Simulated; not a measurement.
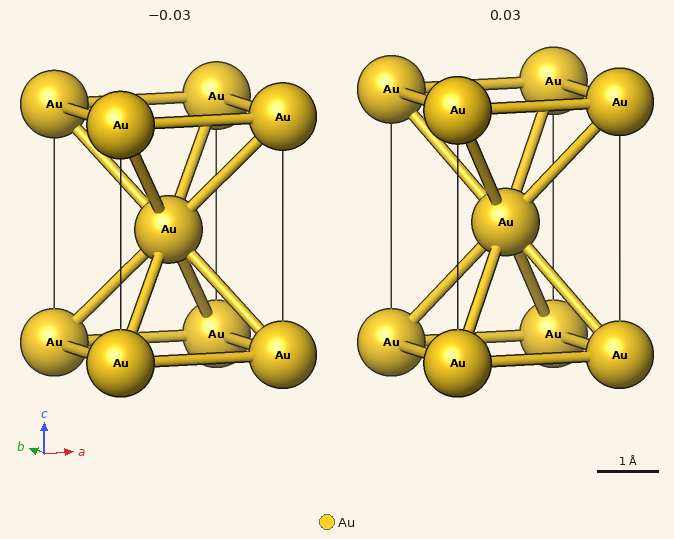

A crystal of Au (set up in Fm-3m), under strain along c alone (the other axes held, atoms fixed by symmetry), with energies (extrapolated to zero smearing) counted from the relaxed crystal, which is the row at zero; the cubic crystal is set up in a tetragonal cell with a = a(cubic)/√2 and c = a(cubic). The picture shows the first and the last member. The picture is a ball-and-stick view of the cell of the calculation, seen slightly off an axis.

Computed with an electronic-structure code: DFT r2SCAN, scalar-relativistic, plane waves, PAW. Set-up: plane-wave cutoff 500 eV; k-point mesh 18 × 18 × 12; occupations gaussian; smearing width 0.1 eV; no spin polarisation.

```tsv
strain	energy (meV/atom)	a (Å)	c (Å)
−0.03	8.27	2.916	4.001
−0.02	3.48	2.916	4.042
−0.01	0.77	2.916	4.083
0.0	0.00	2.916	4.124
0.01	1.06	2.916	4.166
0.02	?	?	?
0.03	8.10	2.916	4.248
```

### Fill in the missing row.

A parabola through three neighbouring rows (0.0, 0.01, 0.03) gives, with Lagrange weights, (−0.3333)(0.00) + (1.0000)(1.06) + (0.3333)(8.10) = 3.76 meV/atom. The calculation gives 3.80 meV/atom (a = 2.916 Å, c = 4.207 Å). The estimate is 0.04 meV/atom too low. From the first member to the last: Au–Au 2.873 → 2.960 Å.

The whole series:

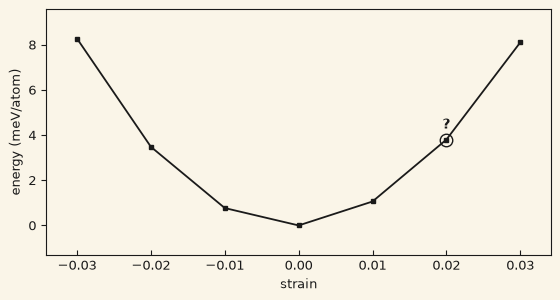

Cost: 7 of the runs behind this (r2SCAN single point; inputs of 2 atoms) needed 55 to 77 s of wall time each (median 58 s), on one thread of Intel Xeon at 2.5 GHz (Skylake/Cascade Lake). Launch command: `dft run input.yaml --threads 1 --pin off --max-ram 2560MiB --backend cpu --events-out ev --progress --plain --runs-dir out`. The hosts were shared, so the times are rough. The program was a development build.
